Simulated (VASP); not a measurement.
System: diamond-type C, space group Fd-3m (No. 227), 2 atoms in the primitive cell; cubic a = 3.567 Å. Starting point: PBEsol, VASP PAW PBE potentials, release 64 (C_GW), no spin polarisation, no spin-orbit coupling, 8×8×8 k mesh, 450 eV cutoff, Gaussian smearing of 0.01 eV (VASP 6.6.1). Many-body step: G0W0 with cutoff of the response function 150 eV, empty bands 100, GW iterations 1 and frequency points 50.

In PBEsol the smallest gap over these k points is 4.01 eV, with direct gaps of 5.54 eV at Γ, 9.78 eV at (0.38, 0.38, 0.00) and 10.92 eV at K.

Q: What does G0W0 give?

A: Over the k points that were corrected, the smallest gap goes from 4.01 eV in PBEsol (Γ to (0.38, 0.38, 0.00)) to 5.34 eV in G0W0 (Γ to (0.38, 0.38, 0.00)), a change of +1.33 eV (+33 %). Counted from the valence top, the lowest empty level moves by +1.70 eV at Γ, +1.33 eV at (0.38, 0.38, 0.00) and +1.37 eV at K; over the 29 points that were corrected the shifts run from +1.29 to +1.84 eV: a spread of 0.55 eV on a mean of 1.58 eV, so one scissor shift doesn't describe this level. The top filled level also moves against the valence top, by −0.44 eV at W. The quasiparticle weight (renormalisation factor) lies between 0.79 and 0.84 for the top filled and first empty levels.

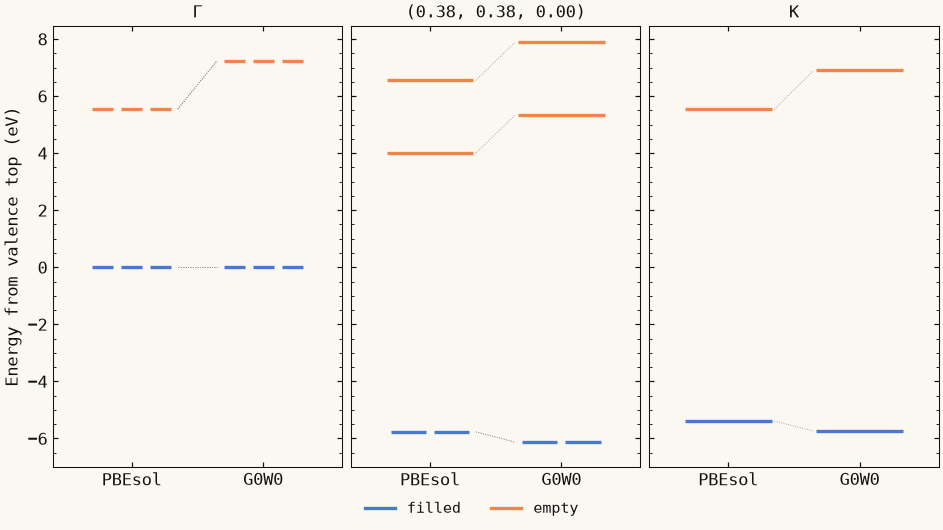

Levels at Γ, (0.38, 0.38, 0.00) and K in PBEsol and in G0W0, each set counted from its own valence top.

```
           k point  PBEsol direct gap (eV)  G0W0 direct gap (eV)
                 Γ                    5.54                  7.24
(0.38, 0.38, 0.00)                    9.78                 11.47
                 K                   10.92                 12.64
```

Bands, screening cutoff and mesh are small and nothing is extrapolated, so the quasiparticle values aren't converged. The PAW data sets were made with another functional. At ambient pressure diamond is metastable; the stable form of carbon is graphite.

Run time: the VASP run behind this (2 atoms in its input) took 90 s (wall time) on 8 MPI ranks of AMD EPYC 7R13 (Zen 3). The command was `mpirun -np 8 vasp_std > vasp.out`. The host was shared, so the time is rough.
